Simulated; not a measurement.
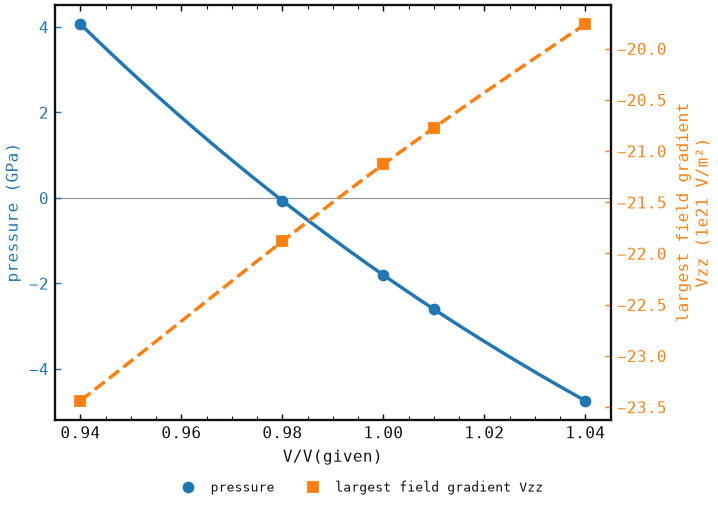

Computed with an electronic-structure code: periodic Kohn-Sham DFT of a crystal at fixed atoms, scaled to the stated factor times the given cell; pressure positive in compression. Level: LDA, no spin-orbit coupling.

- method: all-electron PAW
- relativity: scalar
- k mesh: 7×7×6
- occupations: Fermi–Dirac
- smearing width: 0.03 eV
- nucleus: Gaussian

Cell as given: a = 3.974 Å, b = 3.974 Å, c = 5.022 Å, α = 90.00°, β = 90.00°, γ = 90.00°; 4 atoms.

Pressure and largest field gradient Vzz against V/V(given) for PbO, space group P4/nmm (No. 129).

V(given) is 19.83 Å³/atom.

The pressure falls from 4.067 GPa at V/V(given) 0.94 to −4.746 GPa at 1.04, and changes sign near 0.98. The largest field gradient Vzz rises from −23.438 1e21 V/m² at V/V(given) 0.94 to −19.761 1e21 V/m² at 1.04. The volume at zero pressure from a fit of the pressures is 19.4 Å³/atom. The bulk modulus from that fit is 90.9 GPa.

Caveats: field gradient without spin-orbit coupling on heavy atoms; no spin-orbit coupling on heavy atoms; the atomic fractions, and in a volume scan the shape, are frozen while scaling, which makes layered, chain and framework solids too stiff.

Time and hardware: 5 timed runs behind this (inputs of 4 atoms) needed 13 to 28 s of wall time each (median 14 s), on one thread of Arm Neoverse V2. Launch command: `dft run input.yaml --threads 1 --pin off --max-ram 4096MiB --backend cpu --events-out ev --progress --plain --runs-dir out`. The hosts were shared with other jobs. The program was a development build.
